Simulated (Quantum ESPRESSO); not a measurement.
# Single-point calculation, with input and output: TiO₂

System: TiO₂ (C2/m, 12 atoms in the cell).
Method: Kohn-Sham DFT of a periodic cell, PBE, PseudoDojo 0.4.1 SR PBE standard, no spin polarisation (Quantum ESPRESSO 7.5).

The structure derives from a Materials Project entry. The volume is scaled by 0.96.

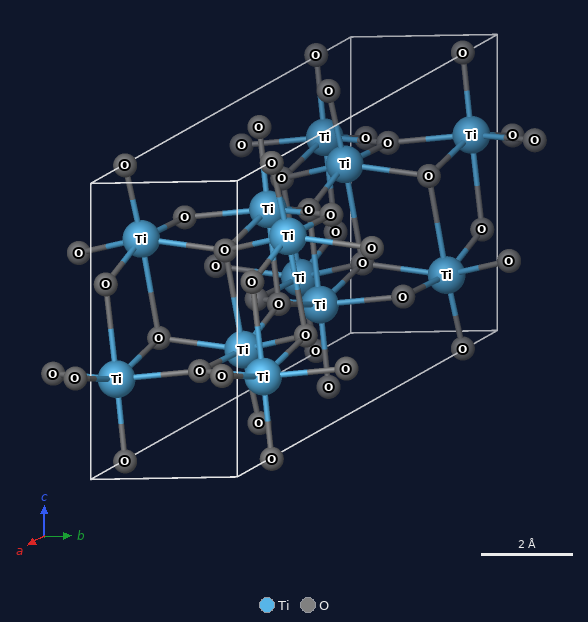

The input geometry (ball-and-stick view of the cell 2 times as large as that of the calculation, set on its symmetry axes, seen at an oblique angle; bonded neighbours outside the cell are drawn too).

Results in brief:

```csv
quantity,value
outcome,converged
space group (tolerance 0.01 Å),C2/m (12)
electrons treated,96
free energy,−10080.0907 eV
Fermi energy,8.163 eV
gap on the k-point mesh,2.92 eV
pressure,6.71 GPa
largest force (length of the vector),0.186 eV/Å
hardware,"1 thread of Arm Neoverse V1, 24 GiB of memory available, shared host"
wall time,4.8 min
peak memory,0.28 GiB
```

Remarks:

Points of doubt noted for this run: coarse mesh. The cell is under a pressure of 6.7 GPa at this level, so it is not at its volume of zero pressure.

Input:
```
&CONTROL
  calculation = 'scf'
  prefix = 'pwscf'
  outdir = './tmp'
  pseudo_dir = './pseudo'
  tprnfor = .true.
  tstress = .true.
  disk_io = 'nowf'
/
&SYSTEM
  ibrav = 0
  nat = 12
  ntyp = 2
  ecutwfc = 84
  nbnd = 62
  occupations = 'smearing'
  smearing = 'fd'
  degauss = 0.00367493
/
&ELECTRONS
  conv_thr = 2.4d-09
  electron_maxstep = 120
  mixing_beta = 0.5
/
ATOMIC_SPECIES
Ti    47.8670 Ti.upf
O     15.9990 O.upf
CELL_PARAMETERS angstrom
   6.0704105496   -1.8580131025    0.0000000000
   6.0704105496    1.8580131025    0.0000000000
  -1.9022644521    0.0000000000    6.2434298064
ATOMIC_POSITIONS crystal
Ti     0.9000710000    0.9000710000    0.2896020000
Ti     0.1952860000    0.1952860000    0.2837620000
Ti     0.0999290000    0.0999290000    0.7103980000
Ti     0.8047140000    0.8047140000    0.7162380000
O      0.3619310000    0.3619310000    0.2933970000
O      0.2634885000    0.2634885000    0.6525000000
O      0.8671885000    0.8671885000    0.9952910000
O      0.7365115000    0.7365115000    0.3475000000
O      0.9416475000    0.9416475000    0.6300210000
O      0.1328115000    0.1328115000    0.0047090000
O      0.6380690000    0.6380690000    0.7066030000
O      0.0583525000    0.0583525000    0.3699790000
K_POINTS automatic
3 3 2 0 0 0
```

Command:
```bash
OMP_NUM_THREADS=1 pw.x -in pw.in > pw.out
```

The program's output:
```
This program is part of the open-source Quantum ESPRESSO suite
     for quantum simulation of materials; please cite
         "P. Giannozzi et al., J. Phys.:Condens. Matter 21 395502 (2009);
         "P. Giannozzi et al., J. Phys.:Condens. Matter 29 465901 (2017);
         "P. Giannozzi et al., J. Chem. Phys. 152 154105 (2020);
          URL
     in publications or presentations arising from this work. More details at

     Message from routine setup:
     using ibrav=0 with symmetry is DISCOURAGED, use correct ibrav instead

     G-vector sticks info
     --------------------
     sticks:   dense  smooth     PW     G-vecs:    dense   smooth      PW
     Sum        2151    2151    613                98865    98865   15177

     Using Slab Decomposition

     bravais-lattice index     =            0
     lattice parameter (alat)  =      11.9967  a.u.
     unit-cell volume          =     950.4224 (a.u.)^3
     number of atoms/cell      =           12
     number of atomic types    =            2
     number of electrons       =        96.00
     number of Kohn-Sham states=           62
     kinetic-energy cutoff     =      84.0000  Ry
     charge density cutoff     =     336.0000  Ry
     scf convergence threshold =      2.4E-09
     mixing beta               =       0.5000
     number of iterations used =            8  plain     mixing
     Exchange-correlation= PBE
                           (   1   4   3   4   0   0   0)

     celldm(1)=  11.996725  celldm(2)=   0.000000  celldm(3)=   0.000000
     celldm(4)=   0.000000  celldm(5)=   0.000000  celldm(6)=   0.000000

     crystal axes: (cart. coord. in units of alat)
               a(1) = (   0.956212  -0.292675   0.000000 )
               a(2) = (   0.956212   0.292675   0.000000 )
               a(3) = (  -0.299645   0.000000   0.983466 )

     reciprocal axes: (cart. coord. in units 2 pi/alat)
               b(1) = (  0.522897 -1.708382  0.159317 )
               b(2) = (  0.522897  1.708382  0.159317 )
               b(3) = ( -0.000000  0.000000  1.016812 )

     PseudoPot. # 1 for Ti read from file:
     Ti.upf
     Pseudo is Norm-conserving + core correction, Zval = 12.0
     Generated using ONCVPSP code by D. R. Hamann
     Using radial grid of 1586 points,  6 beta functions with:
                l(1) =   0
                l(2) =   0
                l(3) =   1
                l(4) =   1
                l(5) =   2
                l(6) =   2

     PseudoPot. # 2 for O  read from file:
     O.upf
     Pseudo is Norm-conserving + core correction, Zval =  6.0
     Generated using ONCVPSP code by D. R. Hamann
     Using radial grid of  936 points,  5 beta functions with:
                l(1) =   0
                l(2) =   0
                l(3) =   1
                l(4) =   1
                l(5) =   2

     atomic species   valence    mass     pseudopotential
     Ti               12.00    47.86700     Ti( 1.00)
     O                 6.00    15.99900     O ( 1.00)

      4 Sym. Ops., with inversion, found

   Cartesian axes

     site n.     atom                  positions (alat units)
         1        Ti     tau(   1) = (   1.6345398  -0.0000000   0.2848138  )
         2        Ti     tau(   2) = (   0.2884418  -0.0000000   0.2790703  )
         3        Ti     tau(   3) = (  -0.0217606   0.0000000   0.6986524  )
         4        Ti     tau(   4) = (   1.3243374   0.0000000   0.7043958  )
         5        O      tau(   5) = (   0.6042507   0.0000000   0.2885460  )
         6        O      tau(   6) = (   0.3083834   0.0000000   0.6417117  )
         7        O      tau(   7) = (   1.3601983   0.0000000   0.9788350  )
         8        O      tau(   8) = (   1.3043958  -0.0000000   0.3417545  )
         9        O      tau(   9) = (   1.6120468  -0.0000000   0.6196043  )
        10        O      tau(  10) = (   0.2525809   0.0000000   0.0046311  )
        11        O      tau(  11) = (   1.0085285  -0.0000000   0.6949201  )
        12        O      tau(  12) = (   0.0007324  -0.0000000   0.3638618  )

     number of k points=     8  Fermi-Dirac smearing, width (Ry)=  0.0037
                       cart. coord. in units 2pi/alat
        k(    1) = (   0.0000000   0.0000000   0.0000000), wk =   0.1111111
        k(    2) = (   0.0000000   0.0000000  -0.5084059), wk =   0.1111111
        k(    3) = (   0.1742988   0.5694608   0.0531058), wk =   0.4444444
        k(    4) = (   0.1742988   0.5694608  -0.4553001), wk =   0.4444444
        k(    5) = (   0.3485977  -0.0000000   0.1062117), wk =   0.2222222
        k(    6) = (   0.3485977  -0.0000000  -0.4021943), wk =   0.2222222
        k(    7) = (  -0.0000000  -1.1389215  -0.0000000), wk =   0.2222222
        k(    8) = (  -0.0000000  -1.1389215  -0.5084059), wk =   0.2222222

     Dense  grid:    98865 G-vectors     FFT dimensions: (  72,  72,  72)

     Initial potential from superposition of free atoms

     starting charge      95.9936, renormalised to      96.0000
     Starting wfcs are   72 randomized atomic wfcs

     Self-consistent Calculation

     iteration #  1     ecut=    84.00 Ry     beta= 0.50
     Davidson diagonalization with overlap
     ethr =  1.00E-02,  avg # of iterations =  2.0

     total energy              =    -738.61433437 Ry
     estimated scf accuracy    <       5.57660654 Ry

     iteration #  2     ecut=    84.00 Ry     beta= 0.50
     Davidson diagonalization with overlap
     ethr =  5.81E-03,  avg # of iterations =  5.0

     total energy              =    -737.12844994 Ry
     estimated scf accuracy    <      18.91728890 Ry

     iteration #  3     ecut=    84.00 Ry     beta= 0.50
     Davidson diagonalization with overlap
     ethr =  5.81E-03,  avg # of iterations =  3.4

     total energy              =    -740.85381916 Ry
     estimated scf accuracy    <       0.63438471 Ry

     iteration #  4     ecut=    84.00 Ry     beta= 0.50
     Davidson diagonalization with overlap
     ethr =  6.61E-04,  avg # of iterations =  4.8

     total energy              =    -740.89266306 Ry
     estimated scf accuracy    <       0.43864473 Ry

     iteration #  5     ecut=    84.00 Ry     beta= 0.50
     Davidson diagonalization with overlap
     ethr =  4.57E-04,  avg # of iterations =  1.0

     total energy              =    -740.82712571 Ry
     estimated scf accuracy    <       0.19415382 Ry

     iteration #  6     ecut=    84.00 Ry     beta= 0.50
     Davidson diagonalization with overlap
     ethr =  2.02E-04,  avg # of iterations =  4.6

     total energy              =    -740.87275074 Ry
     estimated scf accuracy    <       0.00878029 Ry

     iteration #  7     ecut=    84.00 Ry     beta= 0.50
     Davidson diagonalization with overlap
     c_bands:  1 eigenvalues not converged
     ethr =  9.15E-06,  avg # of iterations = 10.1

     total energy              =    -740.87536848 Ry
     estimated scf accuracy    <       0.02567954 Ry

     iteration #  8     ecut=    84.00 Ry     beta= 0.50
     Davidson diagonalization with overlap
     ethr =  9.15E-06,  avg # of iterations =  1.2

     total energy              =    -740.87229571 Ry
     estimated scf accuracy    <       0.01491203 Ry

     iteration #  9     ecut=    84.00 Ry     beta= 0.50
     Davidson diagonalization with overlap
     ethr =  9.15E-06,  avg # of iterations =  2.0

     total energy              =    -740.87235581 Ry
     estimated scf accuracy    <       0.00271068 Ry

     iteration # 10     ecut=    84.00 Ry     beta= 0.50
     Davidson diagonalization with overlap
     ethr =  2.82E-06,  avg # of iterations =  6.1

     total energy              =    -740.87298468 Ry
     estimated scf accuracy    <       0.00003342 Ry

     iteration # 11     ecut=    84.00 Ry     beta= 0.50
     Davidson diagonalization with overlap
     ethr =  3.48E-08,  avg # of iterations =  5.2

     total energy              =    -740.87299804 Ry
     estimated scf accuracy    <       0.00004728 Ry

     iteration # 12     ecut=    84.00 Ry     beta= 0.50
     Davidson diagonalization with overlap
     ethr =  3.48E-08,  avg # of iterations =  2.0

     total energy              =    -740.87299994 Ry
     estimated scf accuracy    <       0.00000549 Ry

     iteration # 13     ecut=    84.00 Ry     beta= 0.50
     Davidson diagonalization with overlap
     ethr =  5.72E-09,  avg # of iterations =  6.1

     total energy              =    -740.87300220 Ry
     estimated scf accuracy    <       0.00000156 Ry

     iteration # 14     ecut=    84.00 Ry     beta= 0.50
     Davidson diagonalization with overlap
     ethr =  1.62E-09,  avg # of iterations =  1.0

     total energy              =    -740.87300190 Ry
     estimated scf accuracy    <       0.00000083 Ry

     iteration # 15     ecut=    84.00 Ry     beta= 0.50
     Davidson diagonalization with overlap
     ethr =  8.63E-10,  avg # of iterations =  3.0

     total energy              =    -740.87300210 Ry
     estimated scf accuracy    <       0.00000002 Ry

     iteration # 16     ecut=    84.00 Ry     beta= 0.50
     Davidson diagonalization with overlap
     ethr =  2.15E-11,  avg # of iterations =  5.0

     total energy              =    -740.87300211 Ry
     estimated scf accuracy    <          9.0E-09 Ry

     iteration # 17     ecut=    84.00 Ry     beta= 0.50
     Davidson diagonalization with overlap
     ethr =  9.42E-12,  avg # of iterations =  2.0

     End of self-consistent calculation

          k = 0.0000 0.0000 0.0000 ( 12383 PWs)   bands (ev):

   -49.2860 -49.2715 -49.1888 -49.1815 -25.7727 -25.7164 -25.6931 -25.5975
   -25.5352 -25.5329 -25.5323 -25.4988 -25.4409 -25.4404 -25.4256 -25.4226
   -10.8182 -10.0837  -9.6709  -9.5179  -9.4333  -9.3411  -9.0588  -8.9610
     2.4080   2.4510   2.7053   2.7559   3.1340   3.3920   3.3961   3.5268
     3.7552   4.1274   4.6208   4.6913   4.7977   5.2871   5.2889   5.3200
     5.3836   5.4356   5.7459   5.7988   5.8828   5.9137   6.3018   6.4643
     9.5661   9.9337  10.1819  10.1956  10.2258  10.7223  11.2642  11.4321
    11.5671  11.6499  11.7941  12.0397  12.0827  12.6295

          k = 0.0000 0.0000-0.5084 ( 12376 PWs)   bands (ev):

   -49.2852 -49.2721 -49.1896 -49.1809 -25.7699 -25.7174 -25.6267 -25.5953
   -25.5916 -25.5351 -25.5320 -25.5115 -25.4451 -25.4434 -25.4215 -25.4206
   -10.7108 -10.1299  -9.7551  -9.5363  -9.3830  -9.3331  -9.1082  -8.9409
     2.3543   2.4410   2.6009   2.6895   3.3230   3.3922   3.4756   3.6494
     4.0448   4.0669   4.3723   4.7267   4.9256   5.0659   5.1192   5.3417
     5.4393   5.6754   5.7048   5.9114   5.9464   6.0207   6.0396   6.2147
     9.6833   9.9647  10.1358  10.2660  10.2696  10.5630  11.2121  11.2484
    11.4533  11.6555  11.8512  12.0082  12.0470  12.4732

          k = 0.1743 0.5695 0.0531 ( 12347 PWs)   bands (ev):

   -49.2817 -49.2686 -49.1862 -49.1825 -25.7569 -25.7114 -25.6856 -25.6440
   -25.6382 -25.6000 -25.5197 -25.5105 -25.4776 -25.4693 -25.4386 -25.4263
   -10.2646  -9.6223  -9.5323  -9.3785  -9.2177  -9.1361  -9.0102  -8.9535
     2.1124   2.2796   2.4917   2.7187   2.8781   3.1213   3.3004   3.3973
     3.5063   3.8780   3.9371   4.0888   4.2935   4.4942   4.7149   4.9730
     5.3118   5.4258   5.5392   5.7340   5.9056   6.1201   6.5235   6.5307
     9.9504  10.0452  10.3257  10.4480  10.5154  10.7574  10.9109  11.0994
    11.2745  11.5041  11.6533  11.7640  12.4942  13.1113

          k = 0.1743 0.5695-0.4553 ( 12354 PWs)   bands (ev):

   -49.2813 -49.2688 -49.1867 -49.1823 -25.7585 -25.7068 -25.6475 -25.6390
   -25.6172 -25.5904 -25.5849 -25.5253 -25.4860 -25.4628 -25.4397 -25.4216
   -10.1570  -9.6337  -9.5185  -9.4044  -9.2970  -9.1341  -9.0374  -8.9473
     2.1267   2.3193   2.5749   2.7045   2.7495   2.9802   3.2611   3.5839
     3.7974   3.8806   3.9066   4.0483   4.3086   4.4031   4.5737   4.8495
     5.2362   5.3881   5.5878   5.8586   6.0631   6.1692   6.5065   6.5471
     9.9283  10.1398  10.1894  10.3861  10.5030  10.6323  11.0514  11.1248
    11.2918  11.4651  11.6113  11.7174  12.2281  12.5017

          k = 0.3486-0.0000 0.1062 ( 12358 PWs)   bands (ev):

   -49.2842 -49.2727 -49.1892 -49.1818 -25.7466 -25.7004 -25.6586 -25.6112
   -25.5437 -25.5264 -25.5226 -25.5097 -25.4738 -25.4584 -25.4404 -25.4205
   -10.6602 -10.1155  -9.6901  -9.5766  -9.5314  -9.3172  -9.0316  -8.9806
     2.5127   2.6671   2.7386   2.8061   3.0068   3.1574   3.2827   3.4343
     3.8445   4.4755   4.5496   4.6991   4.9354   4.9972   5.1178   5.1824
     5.5638   5.5730   5.7001   5.7488   5.7913   6.0028   6.2656   6.5120
     9.6466   9.8464  10.2222  10.3144  10.3731  10.5467  11.1872  11.4150
    11.5765  11.6532  11.8354  12.1283  12.1919  12.4541

          k = 0.3486-0.0000-0.4022 ( 12357 PWs)   bands (ev):

   -49.2842 -49.2723 -49.1900 -49.1814 -25.7426 -25.6788 -25.6348 -25.5972
   -25.5694 -25.5410 -25.5323 -25.5285 -25.4756 -25.4521 -25.4433 -25.4183
   -10.5712 -10.1520  -9.7060  -9.5648  -9.5440  -9.3099  -9.0755  -8.9928
     2.4903   2.5836   2.6654   2.7208   3.0779   3.2307   3.2749   3.8664
     3.9942   4.2380   4.6525   4.6825   4.6887   4.9312   5.1009   5.4497
     5.5067   5.5519   5.5597   5.6084   5.8169   6.2134   6.3309   6.3969
     9.7777   9.9863  10.0992  10.2713  10.2941  10.4597  11.2432  11.3433
    11.3752  11.5339  11.9365  12.1281  12.1635  12.2789

          k =-0.0000-1.1389-0.0000 ( 12332 PWs)   bands (ev):

   -49.2807 -49.2692 -49.1865 -49.1826 -25.7399 -25.7026 -25.6603 -25.6521
   -25.6453 -25.6097 -25.5166 -25.5157 -25.4773 -25.4695 -25.4502 -25.4409
   -10.0040  -9.9166  -9.4557  -9.4256  -9.2498  -9.1138  -8.9892  -8.9710
     2.1226   2.1775   2.6862   2.7910   2.9491   3.1151   3.1626   3.5034
     3.5983   3.7578   3.8708   3.9692   4.3096   4.3834   4.7821   5.0569
     5.1933   5.2994   5.3938   5.8893   6.1244   6.3342   6.3482   6.4989
     9.7741  10.1784  10.3749  10.5369  10.6038  10.7754  10.8603  11.0787
    11.1686  11.5082  11.6242  11.7838  12.6806  12.7697

          k =-0.0000-1.1389-0.5084 ( 12352 PWs)   bands (ev):

   -49.2809 -49.2688 -49.1869 -49.1825 -25.7400 -25.6820 -25.6600 -25.6475
   -25.6123 -25.5967 -25.5677 -25.5418 -25.4799 -25.4711 -25.4464 -25.4362
    -9.9260  -9.8521  -9.4566  -9.4333  -9.3264  -9.1396  -9.0435  -8.9628
     2.1215   2.2114   2.7308   2.7776   2.9272   3.0040   3.1503   3.5858
     3.7305   3.7349   3.9876   4.1235   4.1520   4.3920   4.5242   4.9906
     5.0799   5.2320   5.6621   5.7648   6.1823   6.3301   6.4604   6.6428
     9.9321  10.0862  10.2387  10.4619  10.5767  10.6800  10.9429  11.1293
    11.3430  11.3483  11.6102  11.7291  12.2235  12.3115

     the Fermi energy is     8.1631 ev

!    total energy              =    -740.87300211 Ry
     estimated scf accuracy    <          3.2E-10 Ry
     smearing contrib. (-TS)   =      -0.00000000 Ry
     internal energy E=F+TS    =    -740.87300211 Ry

     The total energy is F=E-TS. E is the sum of the following terms:
     one-electron contribution =    -370.32686650 Ry
     hartree contribution      =     226.73331630 Ry
     xc contribution           =    -136.80482956 Ry
     ewald contribution        =    -460.47462235 Ry

     convergence has been achieved in  17 iterations

     Forces acting on atoms (cartesian axes, Ry/au):

     atom    1 type  1   force =    -0.00549629   -0.00000000    0.00263218
     atom    2 type  1   force =    -0.00004336   -0.00000000    0.00505013
     atom    3 type  1   force =     0.00549629   -0.00000000   -0.00263218
     atom    4 type  1   force =     0.00004336    0.00000000   -0.00505013
     atom    5 type  2   force =     0.00708493   -0.00000000   -0.00152212
     atom    6 type  2   force =     0.00628943   -0.00000000    0.00007060
     atom    7 type  2   force =     0.00353713    0.00000000    0.00491875
     atom    8 type  2   force =    -0.00628943    0.00000000   -0.00007060
     atom    9 type  2   force =    -0.00349096   -0.00000000   -0.00022345
     atom   10 type  2   force =    -0.00353713   -0.00000000   -0.00491875
     atom   11 type  2   force =    -0.00708493    0.00000000    0.00152212
     atom   12 type  2   force =     0.00349096   -0.00000000    0.00022345

     Total force =     0.020182     Total SCF correction =     0.000014

     Computing stress (Cartesian axis) and pressure

          total   stress  (Ry/bohr**3)                   (kbar)     P=       67.07
   0.00045956  -0.00000000   0.00000609           67.60       -0.00        0.90
  -0.00000000   0.00042912   0.00000000           -0.00       63.13        0.00
   0.00000609  -0.00000000   0.00047904            0.90       -0.00       70.47

=------------------------------------------------------------------------------=
   JOB DONE.
=------------------------------------------------------------------------------=
```

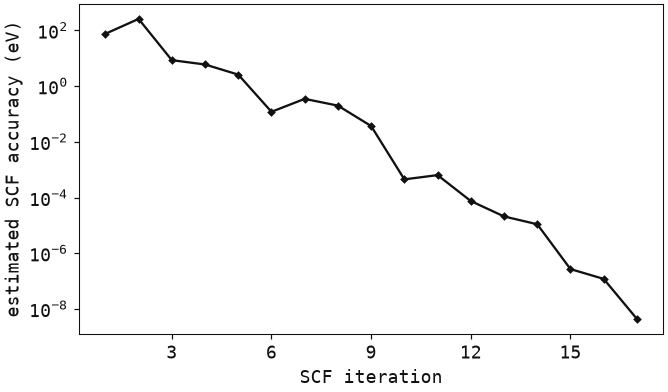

Convergence of the self-consistent field: estimated SCF accuracy against the iteration. The field takes 17 iterations in all.

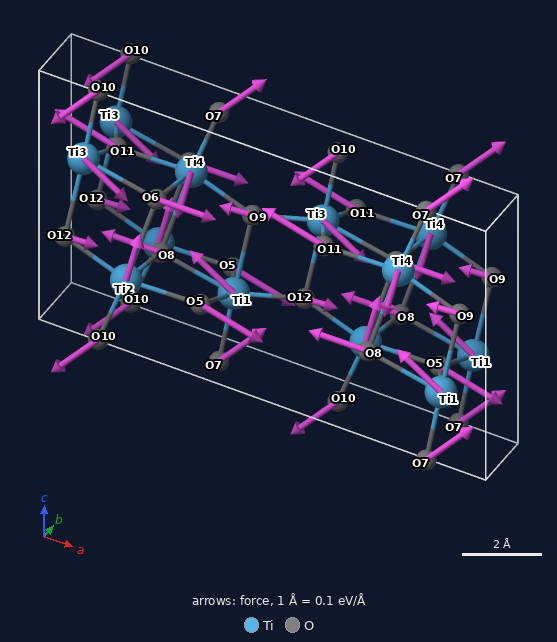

Forces on the atoms as pink arrows (ball-and-stick view of the cell 2 times as large as that of the calculation, set on its symmetry axes, seen slightly off an axis; atoms are numbered from 1 in the order of the input). The largest act on O5, O11 (0.19 eV/Å); O6, O8 (0.16 eV/Å); Ti1, Ti3 (0.16 eV/Å); O7, O10 (0.16 eV/Å), among others. The geometry is not a stationary point of this energy.
